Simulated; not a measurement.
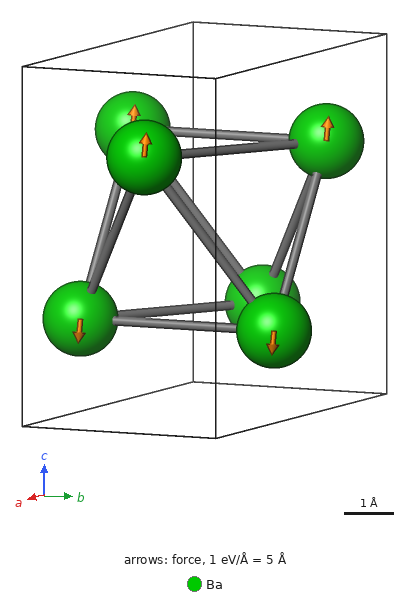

Starting geometry of a crystal of Ba (set up in P-1) with the computed forces as orange arrows. A ball-and-stick model of the conventional cell (2 times the calculation's cell), seen from a free direction. Lengths and directions refer to the drawn axes.

Case: atoms shaken by about 0.1 Å, then relaxed in the fixed cell, LAPW in place of PAW files.

Level of theory: DFT, PBE, all-electron LAPW, scalar-relativistic. Settings: plane-wave cutoff 77.3 eV; k-point mesh 6 × 6 × 3; occupations fermi dirac; smearing width 0.05 eV; no spin polarisation; potentials kind: all_electron, lapw: { basis_error: 0.001; atoms relaxed in a fixed cell; force threshold 0.01 eV/Å; at most 80 steps.

**What follows when this structure is relaxed?**

It isn't relaxed: the largest force vector, on Ba atoms, is 0.11 eV/Å. The atoms end up moving mostly along the starting forces (cosine between the two patterns 0.96). The largest moves, 0.049 Å, are those of Ba atoms. The cell stays as it was. Near-neighbour distances that change, for instance: Ba–Ba 4.658 → 4.563 Å, Ba–Ba 4.404 → 4.497 Å, Ba–Ba 4.486 → 4.561 Å, Ba–Ba 4.634 → 4.561 Å. The space group (tolerance 0.01 Å) goes from P-1 (No. 2) to Cmcm (No. 63). Over 2 accepted moves (3 points after the start) the energy falls by 2.5 meV per atom. Largest force component: 0.1 eV/Å at the start, 0.00053 eV/Å at the end. 1 step only repeated the SCF at the same geometry.

Time and hardware: the run behind this (2 atoms in its input) took 27 s (wall time) on one thread of AMD EPYC 7R43 (Zen 3), with a peak memory of 0.33 GiB. The command was `dft run input.yaml --threads 1 --pin off --max-ram 2048MiB --backend cpu --events-out ev --progress --plain --runs-dir out`. The host was shared, so the time is rough. The program was a development build.
